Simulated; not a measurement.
## A series of single points on Sn

System: Sn (Cm, 8 atoms in the cell).
Method: DFT LDA, scalar-relativistic, plane waves, PAW, no spin polarisation.

The 5 runs differ only in the geometry, by a shift of atoms along one path in a fixed cell. The shift s is measured from run 3: Sn1 moves along the Cartesian direction (0.71, 0.71, 0.00). The structure derives from a Materials Project entry.

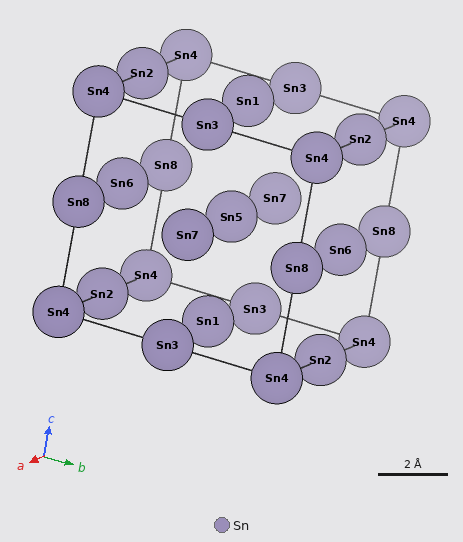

Figure 1. The structure of run 3 (spheres-only view of the cell of the calculation, seen slightly off an axis; atoms are numbered from 1 in the order of the input). An atom can appear more than once, as a periodic image.

### Input of run 3
```yaml
crystal:
  lattice:
    - [-3.453078, 3.551094, -4.676684]
    - [-3.453078, -3.551094, 4.676684]
    - [3.453078, 3.551094, 4.676684]
  atoms:
    - { symbol: Sn, position: [0.4994701113, 0.4808022695, 0.0186678417] }
    - { symbol: Sn, position: [0.5, 0.0, 0.0] }
    - { symbol: Sn, position: [0.0, 0.5, 0.0] }
    - { symbol: Sn, position: [0.0, 0.0, 0.0] }
    - { symbol: Sn, position: [0.5, 0.5, 0.5] }
    - { symbol: Sn, position: [0.5, 0.0, 0.5] }
    - { symbol: Sn, position: [0.0, 0.5, 0.5] }
    - { symbol: Sn, position: [0.0, 0.0, 0.5] }
basis:
  ecutwfc: 420
kpoints:
  mp_grid: { grid: [10, 10, 10] }
hamiltonian:
  xc: lda
scf:
  occupations: { method: gaussian, width: 0.15 }
output:
  forces: true
  stress: true
  eigenvalues: true
```

Command:
```bash
dft run input.yaml --threads 2 --pin off --max-ram 5120MiB --backend cpu --events-out ev --progress --plain --runs-dir out
```

Lattice vectors (Å) and fractional positions of run 3:
```
  -3.453078    3.551094   -4.676684
  -3.453078   -3.551094    4.676684
   3.453078    3.551094    4.676684
Sn  0.499470  0.480802  0.018668
Sn  0.500000 -0.000000 -0.000000
Sn -0.000000  0.500000  0.000000
Sn  0.000000  0.000000  0.000000
Sn  0.500000  0.500000  0.500000
Sn  0.500000  0.000000  0.500000
Sn  0.000000  0.500000  0.500000
Sn  0.000000  0.000000  0.500000
```

Run 2 differs from it as follows:
```diff
-    - { symbol: Sn, position: [0.4994701113, 0.4808022695, 0.0186678417] }
+    - { symbol: Sn, position: [0.4996820668, 0.4884813617, 0.011200705] }
```

### Results, with one run withheld

| run | shift s of Sn1 (Å) | free energy per atom, from the lowest run given (meV) | pressure (GPa) | force along the path (eV/Å) |
| --- | --- | --- | --- | --- |
| 1 | −0.4875 | 2.16 | −4.53 | 0.209 |
| 2 | −0.0750 | ? | ? | ? |
| 3 | 0.0000 | 0.00 | −4.67 | −0.105 |
| 4 | 0.0375 | 0.56 | −4.63 | −0.135 |
| 5 | 0.0750 | 1.27 | −4.58 | −0.169 |

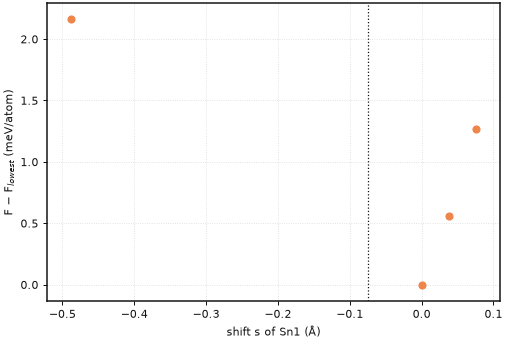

Figure 2. Free energy per atom of the runs given; the dotted line marks run 2.

Estimate the energy of run 2 from the others.

A quadratic polynomial in the coordinate, fitted to the 4 runs given, misses them by at most 0.01 meV per atom. With x = s + 0.0938, it reads F = −0.99514 + 6.9595 x + 38.033 x² (meV per atom). At run 2 it gives −0.85 meV per atom, and the run itself gives −0.75. The slope of the fit gives a force −dF/ds of −0.067 eV/Å along the path (summed over the atoms that move), and the printed forces give −0.057 eV/Å. The fit has its minimum at s = −0.1853 Å.

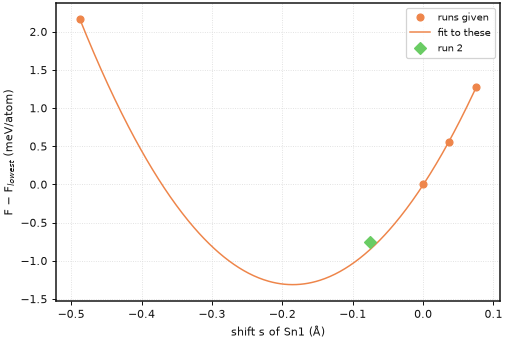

Figure 3. The fit and the withheld run.

### Output, shortened to warnings, some set-up lines, iterations and results (run 2)
```
Basis set: ecut = 420 eV, 4503 PW (Γ)
Symmetry: 2 space group operations
k-points: 282 of 1000 (time reversal used)
Initial density: superposition of atomic densities (neutral atoms: chi_scale 0, normalization atom), corrected by the library's trained network
[...]
SCF iter   1: F=—  HF=-47035.578802 eV  |F-HF|=—  |Δ(HF+E_count)|=         —  Δρ=6.73e-3  dr2=4.92e-2  ethr=1.77e-3  ⟨swp⟩=7.3  Hψ=80924  notcnv=0
SCF iter   2: F=—  HF=-47035.559810 eV  |F-HF|=—  |Δ(HF+E_count)|=   1.90e-2  Δρ=3.38e-3  dr2=1.41e-2  ethr=4.39e-5  ⟨swp⟩=2.3  Hψ=37428  notcnv=0  defer=1
SCF iter   3: F=—  HF=-47035.555281 eV  |F-HF|=—  |Δ(HF+E_count)|=   4.53e-3  Δρ=6.09e-4  dr2=1.15e-3  ethr=1.26e-5  ⟨swp⟩=2.0  Hψ=31704  notcnv=0  defer=1
SCF iter   4: F=—  HF=-47035.554972 eV  |F-HF|=—  |Δ(HF+E_count)|=   3.09e-4  Δρ=1.27e-4  dr2=6.09e-5  ethr=1.03e-6  ⟨swp⟩=2.0  Hψ=22277  notcnv=0  defer=1
SCF iter   5: F=—  HF=-47035.554911 eV  |F-HF|=—  |Δ(HF+E_count)|=   6.06e-5  Δρ=3.53e-5  dr2=3.08e-6  ethr=5.43e-8  ⟨swp⟩=2.5  Hψ=34008  notcnv=0  defer=1
SCF iter   6: F=—  HF=-47035.554911 eV  |F-HF|=—  |Δ(HF+E_count)|=   3.06e-7  Δρ=1.27e-5  dr2=3.28e-7  ethr=2.75e-9  ⟨swp⟩=2.0  Hψ=33863  notcnv=0  defer=1
SCF iter   7: F=-47035.554911 eV  HF=-47035.554911 eV  |F-HF|=1.29e-8  |Δ(HF+E_count)|=   1.56e-7  Δρ=2.75e-6  dr2=2.10e-8  ethr=8.93e-11  ⟨swp⟩=10.5  Hψ=94993  notcnv=0
SCF 1 converged in 7 iterations: F = -47035.554911 eV  dr2 = 2.10e-8
SCF converged after 7 iterations
Free energy (F): -47035.554911 eV
Harris-Foulkes:  -47035.554911 eV  (|F-HF|=1.29e-8)
Internal energy: -47035.507431 eV  (E = F + TS)
E sigma→0 (E₀):  -47035.531171 eV
Entropy (-TS):   -0.047480 eV (-5.935 meV/atom)
Fermi energy:    9.820043 eV
--- Per-component energies (eV) ---
  E_band       = -756.801685
  E_kinetic    = 1491.606636
  E_local      = -6936.797322  (includes V_loc(G=0)·N_el)
  E_nonlocal   = -227.994108
  E_hartree    = 4259.378533
  E_xc         = -3033.384371
  E_vxc        = -788.938545  (∫ρ·V_xc dr)
  E_paw        = -31941.841497  (= ΣΔE_a)
  E_vpaw       = -2813.448546  (= ΣTr[D̂ρ^β])
  E_aug_tail   = -0.000004  (compensation charges beyond the density's cutoff)
  E_ewald      = -10649.874485
  E_core_change = 3.399186  (= ΣΔE_core)
  E_smearing   = -0.047480  (= −TS)
  E_closure    = 0.000000  (closes the sum)
  Σ components = -47035.554911   (vs F -47035.554911, Δ=0.00e0)
--- Forces (eV/Å), atoms counted from 1 ---
  atom   1  Sn    -0.04692553    -0.03360385    -0.00000000
  atom   2  Sn     0.01540319     0.01696627    -0.03884099
  atom   3  Sn    -0.01883782    -0.01728150     0.00071497
  atom   4  Sn     0.04071270    -0.00948925    -0.00000000
  atom   5  Sn     0.01540319     0.01696627     0.03884099
  atom   6  Sn     0.02260144     0.02230894     0.00000000
  atom   7  Sn    -0.00951947     0.02141468     0.00000000
  atom   8  Sn    -0.01883782    -0.01728150    -0.00071497
  max |Σ_I F_I| component: 1.09e-7 eV/Å
--- Stress (GPa, compression-positive) ---
       -4.354354       0.006684       0.000000
        0.006684      -5.047609      -0.000000
        0.000000      -0.000000      -4.766230
  P = ⅓ Tr σ = -4.7227 GPa (-47.227 kbar)
```

Time and hardware: 5 timed runs behind this (LDA single point; inputs of 8 atoms) needed 49 to 50 s of wall time each (median 49 s), on 2 threads of AMD EPYC 9R45 (Zen 5). The hosts were shared with other jobs. The program was a development build.
